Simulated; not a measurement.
# What a change does: geometry relaxation on Zr₉CoO₂₀

System: Zr₉CoO₂₀ (defect cell, 30 atoms in the cell, total charge −1).
Method of run A: DFT PBE, scalar-relativistic, plane waves, PAW, spin-polarised.

The structure derives from a Materials Project entry. Text and figures count atoms from 1; the logs count them from 0 in places.

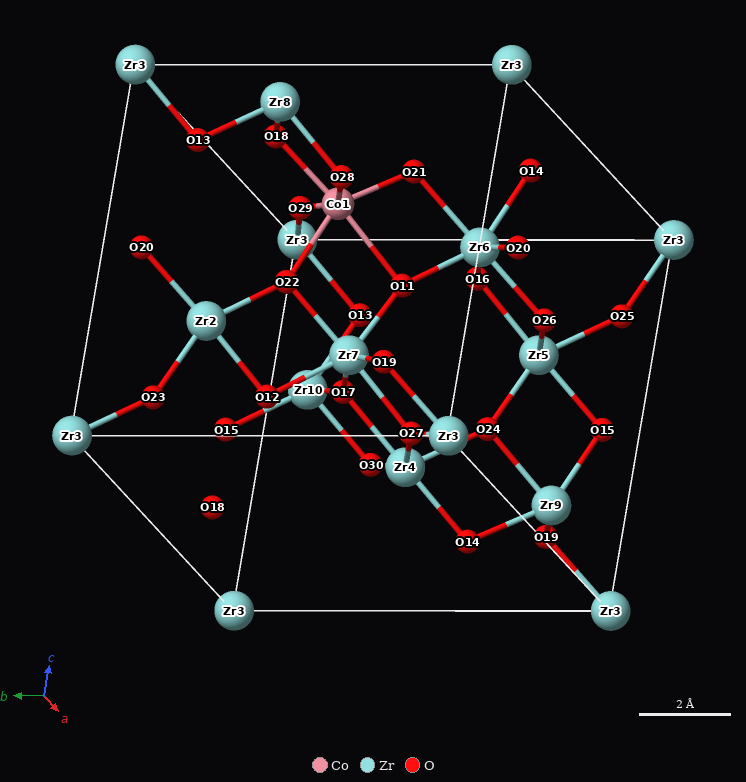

The structure as given in the input (ball-and-stick view of the cell of the calculation, seen at an oblique angle; atoms are numbered from 1 in the order of the input). Near neighbours in the crystal (not all of them lie inside the picture): Co has 6 O at 1.90 to 2.30 Å; Zr has 6 O at 2.00 to 2.23 Å; O has 1 Co at 1.90 to 2.30 Å and 2 Zr at 2.00 to 2.23 Å; O has 3 Zr at 2.06 to 2.21 Å.

### The input, run A
```yaml
crystal:
  lattice:
    - [-2.0155992981, -6.0467978943, -5.3802048056]
    - [6.0467978943, -2.0155992981, 5.3802048056]
    - [-6.0467978943, 2.0155992981, 5.3802048056]
  atoms:
    - { symbol: Co, position: [0.4032517008, 0.600221123, 0.8155484461], spin: 2.0 }
    - { symbol: Zr, position: [0.202897552, 0.7949561728, 0.4050361718] }
    - { symbol: Zr, position: [-0.0064410607, -0.00723229, -0.0027878078] }
    - { symbol: Zr, position: [0.5924204475, 0.39861481, 0.1948630583] }
    - { symbol: Zr, position: [0.8047887309, 0.2029417358, 0.5973845341] }
    - { symbol: Zr, position: [0.4964382271, 0.2508878797, 0.7423372576] }
    - { symbol: Zr, position: [0.2991782342, 0.4494997152, 0.3584877271] }
    - { symbol: Zr, position: [0.1016658648, 0.64643594, 0.9478753603] }
    - { symbol: Zr, position: [0.694201375, 0.0453531755, 0.1402935072] }
    - { symbol: Zr, position: [0.8975763523, 0.8484073054, 0.5472929499] }
    - { symbol: O, position: [0.3985853085, 0.3906205376, 0.5929469198] }
    - { symbol: O, position: [0.200811283, 0.598644562, 0.2003398288] }
    - { symbol: O, position: [-0.0021005281, 0.7949022286, 0.7959055697] }
    - { symbol: O, position: [0.5938124766, 0.2010008322, 0.9953695922] }
    - { symbol: O, position: [0.7975480938, 0.9972017175, 0.3928482733] }
    - { symbol: O, position: [0.8011226118, 0.399147681, 0.8014571514] }
    - { symbol: O, position: [0.5975682456, 0.6007399598, 0.400169587] }
    - { symbol: O, position: [0.3987598733, 0.7939791198, -0.0050626755] }
    - { symbol: O, position: [-0.0041876109, 0.199842954, 0.1977194637] }
    - { symbol: O, position: [0.1985042837, -0.0019124011, 0.6012849939] }
    - { symbol: O, position: [0.4936692213, 0.4593880374, 0.9452547179] }
    - { symbol: O, position: [0.2996768468, 0.6487435571, 0.5563623548] }
    - { symbol: O, position: [0.1008409578, 0.8496265425, 0.1507320421] }
    - { symbol: O, position: [0.6929775639, 0.2488419355, 0.3452453253] }
    - { symbol: O, position: [0.8996081035, 0.0491526051, 0.7470235087] }
    - { symbol: O, position: [0.4990353456, 0.0488706552, 0.5471230768] }
    - { symbol: O, position: [0.2963403228, 0.2479312131, 0.1462838796] }
    - { symbol: O, position: [0.0965786515, 0.4466823719, 0.7431658469] }
    - { symbol: O, position: [0.6978597523, 0.8490778562, 0.9435326241] }
    - { symbol: O, position: [0.8958390831, 0.6466859722, 0.344536384] }
  host:
    lattice:
      - [-2.0155992981, 2.0155992981, 5.3802048056]
      - [2.0155992981, -2.0155992981, 5.3802048056]
      - [2.0155992981, 2.0155992981, -5.3802048056]
    atoms:
      - { symbol: Zr, position: [0.0, 0.0, 0.0] }
      - { symbol: Zr, position: [0.75, 0.25, 0.5] }
      - { symbol: O, position: [0.7988187034, 0.7988187034, 0.0] }
      - { symbol: O, position: [0.2011812966, 0.2011812966, 0.0] }
      - { symbol: O, position: [0.9511812966, 0.4511812966, 0.5] }
      - { symbol: O, position: [0.5488187034, 0.0488187034, 0.5] }
total_charge: -1
basis:
  ecutwfc: 420
  xc_grid: 2
kpoints:
  mp_grid: { grid: [2, 2, 2], shift: [0.5, 0.5, 0.5] }
hamiltonian:
  xc: pbe
scf:
  occupations: { method: gaussian, width: 0.01 }
output:
  forces: true
  stress: false
  eigenvalues: true
  populations: true
  charged_corrections:
    defect_position: [0.4, 0.6, 0.8]
    epsilon: [[18.1445, 0.0, 0.0], [0.0, 18.1445, 0.0], [0.0, 0.0, 14.8042]]
  write_density: true
  write_potential: true
  elf: true
  volumetric_format: npy
magnetization:
  spin_polarized: true
relax:
  adjacent_minimum: "off"
  f_tol: 0.025
  max_steps: 45
```

Command:
```bash
dft run input.yaml --threads 4 --pin off --max-ram 10240MiB --backend cpu --events-out ev --progress --plain --runs-dir out
```

Hardware: 4 threads of Intel Xeon (Granite Rapids), 64 GiB of memory available, shared host.

### Output, shortened to warnings, some set-up lines, iterations and results (run A)
```
Basis set: ecut = 420 eV, 8469 PW (Γ), exchange–correlation on 120×120×120 points (8 copies of the dense FFT grid, shifted against one another)
Symmetry: 1 space group operations
k-points: 4 of 8 (time reversal used)
Initial density: superposition of atomic densities (chi_scale 0.1, normalization cell, long waves kept (reshape's long-wave potential 0.05 eV rms))
[...]
SCF iter   1: F=—  HF=-54166.357134 eV  |F-HF|=—  |Δ(HF+E_count)|=         —  Δρ=3.35e-2 (↑3.35e-2 ↓3.26e-2)  dr2=1.31e1  dr2_m=1.61e0  M=3.179 μB ∫|m|=3.183 μB  β_m=0.30  …
SCF iter   2: F=—  HF=-54165.717633 eV  |F-HF|=—  |Δ(HF+E_count)|=   6.40e-1  Δρ=2.78e-2 (↑2.60e-2 ↓2.78e-2)  dr2=7.56e0  dr2_m=1.41e0  M=3.481 μB ∫|m|=3.490 μB  β_m=0.65  …
SCF iter   3: F=—  HF=-54165.427332 eV  |F-HF|=—  |Δ(HF+E_count)|=   2.90e-1  Δρ=1.24e-2 (↑1.24e-2 ↓1.05e-2)  dr2=2.23e0  dr2_m=4.72e-2  M=4.000 μB ∫|m|=4.039 μB  β_m=0.62  …
SCF iter   4: F=—  HF=-54165.085804 eV  |F-HF|=—  |Δ(HF+E_count)|=   3.42e-1  Δρ=5.59e-3 (↑5.59e-3 ↓4.77e-3)  dr2=3.58e-1  dr2_m=1.46e-2  M=4.000 μB ∫|m|=4.066 μB  β_m=0.62  …
SCF iter   5: F=—  HF=-54165.124942 eV  |F-HF|=—  |Δ(HF+E_count)|=   3.91e-2  Δρ=3.40e-3 (↑2.04e-3 ↓3.40e-3)  dr2=1.04e-1  dr2_m=9.05e-3  M=4.000 μB ∫|m|=4.064 μB  β_m=0.73  …
[... 13 lines ...]
SCF iter   2: F=—  HF=-54165.186831 eV  |F-HF|=—  |Δ(HF+E_count)|=   2.39e-7  Δρ=5.96e-6 (↑2.17e-6 ↓5.96e-6)  dr2=1.34e-7  dr2_m=2.82e-8  M=4.000 μB ∫|m|=4.065 μB  β_m=0.65  …
SCF iter   3: F=—  HF=-54165.186831 eV  |F-HF|=—  |Δ(HF+E_count)|=   9.94e-8  Δρ=4.68e-6 (↑1.43e-6 ↓4.68e-6)  dr2=6.64e-8  dr2_m=2.09e-8  M=4.000 μB ∫|m|=4.065 μB  β_m=0.82  …
SCF iter   4: F=-54165.186831 eV  HF=-54165.186831 eV  |F-HF|=1.83e-8  |Δ(HF+E_count)|=   8.15e-8  Δρ=3.06e-6 (↑1.78e-6 ↓3.06e-6)  dr2=3.68e-8  dr2_m=6.17e-9  M=4.000 μB …
SCF 2 converged in 4 iterations: F = -54165.186831 eV  dr2 = 3.68e-8
relax step   2: F+E_penalty+E_count = -54165.18683067 eV  Δ(F+E_penalty+E_count) = -1.777e-6 eV  max|allowed force component| = 1.083e-2 eV/Å  Δτ_max = 0.0000 Å  (4 SCF …
SCF converged after 4 iterations
Magnetization: 4.0000 μB (125.0000 up, 121.0000 down)
Absolute magnetization: 4.0656 μB (∫|ρ↑−ρ↓|, with the PAW one-centre terms)
Spin contamination: 0.0058 ħ² per cell (⟨S²⟩ above its minimum at these occupations)
Per-site moments (μB) at R_I (Å): [(2.777811766561745, 0.7831113675840949), (0.007104972406137917, 0.8474211842573772), (0.007793953080335522, 0.8414715257353019), (0.009568992762368694, 0.8510233177342013), (0.008184163891105885, 0.8378244015336924), (0.0032158956185391755, 0.826052314563822), …
Free energy (F): -54165.186831 eV
Harris-Foulkes:  -54165.186831 eV  (|F-HF|=1.83e-8)
Internal energy: -54165.186831 eV  (E = F + TS)
E sigma→0 (E₀):  -54165.186831 eV
Fermi energy:    7.736705 eV
--- Per-component energies (eV) ---
  E_band       = -2022.872035
  E_kinetic    = 6962.629396
  E_local      = -20325.209235  (includes V_loc(G=0)·N_el)
  E_nonlocal   = 2096.542714
  E_hartree    = 7484.818751
  E_xc         = -3105.946889
  E_vxc        = -3826.108974  (∫ρ·V_xc dr)
  E_paw        = -31247.277348  (= ΣΔE_a)
  E_vpaw       = -1900.408855  (= ΣTr[D̂ρ^β])
  E_aug_tail   = 0.049609  (compensation charges beyond the density's cutoff)
  E_ewald      = -16030.793828
  E_smearing   = -0.000000  (= −TS)
  E_closure    = -0.000000  (closes the sum)
  E_deformation_potential = -15.857013  (in the stress; not in F)
  Σ components = -54165.186831   (vs F -54165.186831, Δ=0.00e0)
--- Forces (eV/Å), atoms counted from 1 ---
  atom   1  Co     0.00485514    -0.00074169     0.00739053
  atom   2  Zr    -0.01082704    -0.00034738    -0.00682960
  atom   3  Zr    -0.00170750     0.00879260     0.00431670
[...]
```

The input of run B differs as follows (lines with − go, lines with + come):
```diff
+  max_iter: 50
-  stress: false
-  populations: true
-  charged_corrections:
-    defect_position: [0.4, 0.6, 0.8]
-    epsilon: [[18.1445, 0.0, 0.0], [0.0, 18.1445, 0.0], [0.0, 0.0, 14.8042]]
-  write_density: true
-  write_potential: true
-  elf: true
-  volumetric_format: npy
+  initial_magnetization: 15
```

Predict how the results change.

The energy is the same within 0.01 meV per atom. The SCF takes 17 iterations over all geometry steps against 19.

### Output, shortened to warnings, some set-up lines, iterations and results (run B)
```
Basis set: ecut = 420 eV, 8469 PW (Γ), exchange–correlation on 120×120×120 points (8 copies of the dense FFT grid, shifted against one another)
Symmetry: 1 space group operations
k-points: 4 of 8 (time reversal used)
Initial density: superposition of atomic densities (chi_scale 0.1, normalization cell, long waves kept (reshape's long-wave potential 0.05 eV rms))
[...]
SCF iter   1: F=—  HF=-54119.899900 eV  |F-HF|=—  |Δ(HF+E_count)|=         —  Δρ=5.10e-2 (↑5.10e-2 ↓3.80e-2)  dr2=1.90e1  dr2_m=3.89e0  M=4.000 μB ∫|m|=4.492 μB  β_m=0.30  …
SCF iter   2: F=—  HF=-54133.194516 eV  |F-HF|=—  |Δ(HF+E_count)|=    1.33e1  Δρ=3.47e-2 (↑2.76e-2 ↓3.47e-2)  dr2=7.26e0  dr2_m=2.65e0  M=3.996 μB ∫|m|=4.434 μB  β_m=0.50  …
SCF iter   3: F=—  HF=-54158.202292 eV  |F-HF|=—  |Δ(HF+E_count)|=    2.50e1  Δρ=1.64e-2 (↑1.60e-2 ↓1.64e-2)  dr2=2.52e0  dr2_m=5.89e-1  M=4.000 μB ∫|m|=4.279 μB  β_m=0.68  …
SCF iter   4: F=—  HF=-54165.148978 eV  |F-HF|=—  |Δ(HF+E_count)|=    6.95e0  Δρ=1.69e-2 (↑8.36e-3 ↓1.69e-2)  dr2=1.57e0  dr2_m=1.39e-1  M=4.000 μB ∫|m|=4.137 μB  β_m=0.66  …
SCF iter   5: F=—  HF=-54165.035909 eV  |F-HF|=—  |Δ(HF+E_count)|=   1.13e-1  Δρ=3.46e-3 (↑2.78e-3 ↓3.46e-3)  dr2=1.01e-1  dr2_m=1.05e-2  M=4.000 μB ∫|m|=4.086 μB  β_m=0.83  …
[... 11 lines ...]
SCF iter   2: F=—  HF=-54165.186831 eV  |F-HF|=—  |Δ(HF+E_count)|=   7.87e-8  Δρ=4.57e-6 (↑4.57e-6 ↓2.49e-6)  dr2=1.01e-7  dr2_m=7.44e-9  M=4.000 μB ∫|m|=4.065 μB  β_m=0.41  …
SCF iter   3: F=—  HF=-54165.186831 eV  |F-HF|=—  |Δ(HF+E_count)|=   1.24e-8  Δρ=5.39e-6 (↑1.24e-6 ↓5.39e-6)  dr2=1.67e-7  dr2_m=3.26e-8  M=4.000 μB ∫|m|=4.065 μB  β_m=0.66  …
SCF iter   4: F=-54165.186831 eV  HF=-54165.186831 eV  |F-HF|=2.07e-8  |Δ(HF+E_count)|=   1.89e-8  Δρ=2.17e-6 (↑9.98e-7 ↓2.17e-6)  dr2=3.10e-8  dr2_m=1.83e-9  M=4.000 μB …
SCF 2 converged in 4 iterations: F = -54165.186831 eV  dr2 = 3.10e-8
relax step   2: F+E_penalty+E_count = -54165.18683067 eV  Δ(F+E_penalty+E_count) = -3.467e-6 eV  max|allowed force component| = 1.089e-2 eV/Å  Δτ_max = 0.0000 Å  (4 SCF …
SCF converged after 4 iterations
Magnetization: 4.0000 μB (125.0000 up, 121.0000 down)
Absolute magnetization: 4.0656 μB (∫|ρ↑−ρ↓|, with the PAW one-centre terms)
Spin contamination: 0.0058 ħ² per cell (⟨S²⟩ above its minimum at these occupations)
Per-site moments (μB) at R_I (Å): [(2.7778472635453597, 0.7831113675840949), (0.007104690069745611, 0.8474211842573772), (0.007794003876614029, 0.8414715257353019), (0.009568708327589283, 0.8510233177342013), (0.008184136765900902, 0.8378244015336924), (0.0032156578660265897, 0.826052314563822), …
Free energy (F): -54165.186831 eV
Harris-Foulkes:  -54165.186831 eV  (|F-HF|=2.07e-8)
Internal energy: -54165.186831 eV  (E = F + TS)
E sigma→0 (E₀):  -54165.186831 eV
Fermi energy:    7.736769 eV
--- Per-component energies (eV) ---
  E_band       = -2022.876889
  E_kinetic    = 6962.631786
  E_local      = -20325.199710  (includes V_loc(G=0)·N_el)
  E_nonlocal   = 2096.540758
  E_hartree    = 7484.809143
  E_xc         = -3105.947542
  E_vxc        = -3826.109803  (∫ρ·V_xc dr)
  E_paw        = -31247.277048  (= ΣΔE_a)
  E_vpaw       = -1900.411933  (= ΣTr[D̂ρ^β])
  E_aug_tail   = 0.049609  (compensation charges beyond the density's cutoff)
  E_ewald      = -16030.793828
  E_smearing   = -0.000000  (= −TS)
  E_closure    = -0.000000  (closes the sum)
  E_deformation_potential = -15.857013  (in the stress; not in F)
  Σ components = -54165.186831   (vs F -54165.186831, Δ=0.00e0)
--- Forces (eV/Å), atoms counted from 1 ---
  atom   1  Co     0.00482252    -0.00074234     0.00740031
  atom   2  Zr    -0.01089383    -0.00033098    -0.00685232
  atom   3  Zr    -0.00171789     0.00882647     0.00433526
[...]
```

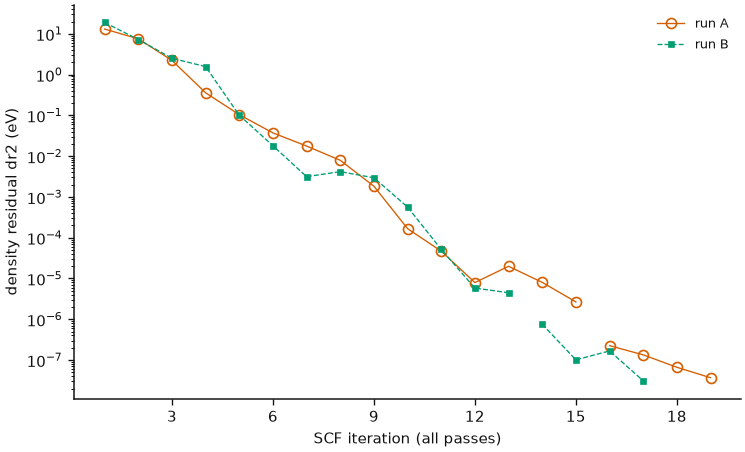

Convergence of the two runs: density residual dr2 against the SCF iteration. A break in a curve parts two SCF passes. Run A takes 19 iterations in all, and run B takes 17.

### The two runs side by side

```csv
quantity,run A,run B
outcome,converged,converged
free energy per atom (eV),−1805.5062,−1805.5062
gap on the mesh (eV),0.46,0.46
net moment of the cell (μB),4.00,4.00
absolute moment of the cell (μB),4.07,4.07
largest force (eV/Å),0.013,0.013
SCF iterations,19,17
irreducible k-points,4,4
wall time (shared host),28 s,28 s
```

For run A: Semilocal DFT without U tends to delocalise the d electrons of such compounds and to underestimate the gap. For run B: This input holds a deliberate fault: a spin that needn't suit the system (`magnetization`). It hardly changed the energy here: the run converged to that of the sound run within 1 meV per atom.
